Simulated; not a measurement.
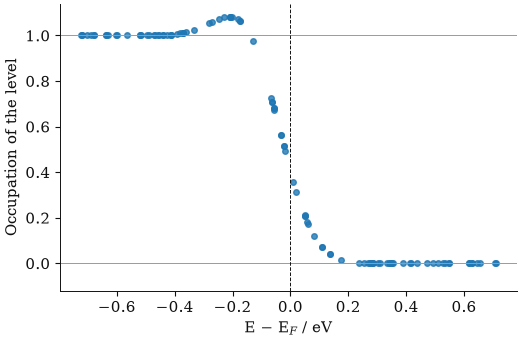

Occupations of the one-electron levels of the k mesh against their energy, from a run on Zr7Ti8 (defect cell), 15 atoms in the cell, with the program.

### Name the smearing function and its width.

cold (Marzari-Vanderbilt) smearing with a width of 0.15 eV. The occupations overshoot 1 below the Fermi level (up to 1.08) but never turn negative, and they are not symmetric about it.

Run time: the run behind this (15 atoms in its input) needed 37 s of wall time on one thread of Arm Neoverse V2. The host was shared with other jobs. The program was a development build.
